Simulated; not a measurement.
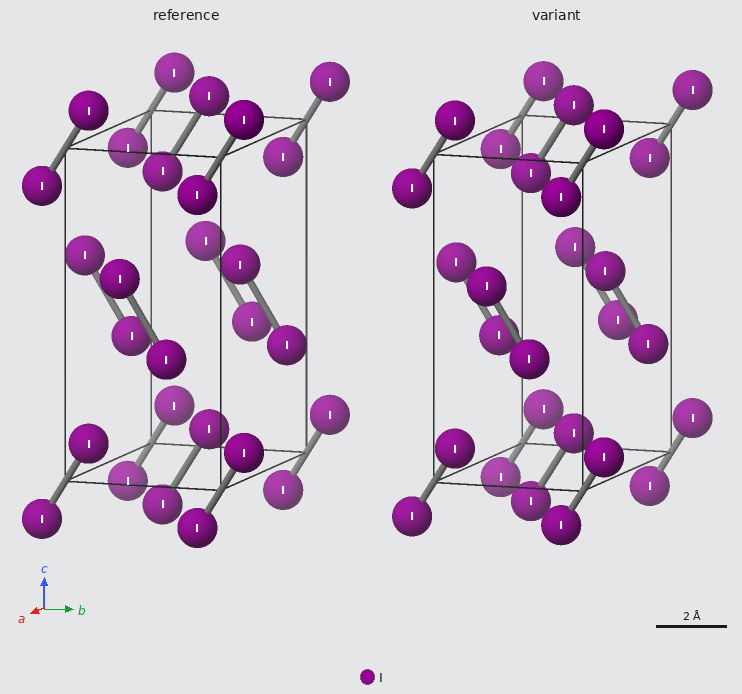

Left: a symmetric starting cell of I. Right: the same structure after one change, at the same scale. A ball-and-stick model of the conventional cell (2 times the calculation's cell), seen slightly off an axis. Lengths and directions refer to the drawn axes.

Method: DFT LDA, scalar-relativistic, plane waves, PAW. Set-up: plane-wave cutoff 420 eV; k-point mesh 8 × 8 × 4; occupations gaussian; smearing width 0.02 eV; no spin polarisation.

> What distinguishes the right structure from the left one?

The cell is strained by +3.2 % along a, −1.5 % along c, −4.1 % along b (volume −2.5 %) and atoms are displaced by 0.10 Å relative to the cell. No relaxation follows. The starting cell wasn't computed here and needn't be at equilibrium, so the pressure needn't be due to the change alone.

> And its effect?

Some distances before and after: I–I 2.703 → 2.453 Å. The space group stays Cmce (No. 64). The pressure is 5.2 GPa (not all of it need come from the change, since the unchanged cell can be under pressure at this level too). The principal stresses (compression positive) are 12.4 GPa along c, 4.4 GPa along b, −1.1 GPa along a. The largest forces, 4.2 eV/Å, act on 4 I atoms of the calculation's cell. The forces point straight back along the displacements (cosine −0.97).

Run time: the LDA single point behind this (4 atoms in its input) needed 26 s on one thread (processor not recorded). The program was a development build.
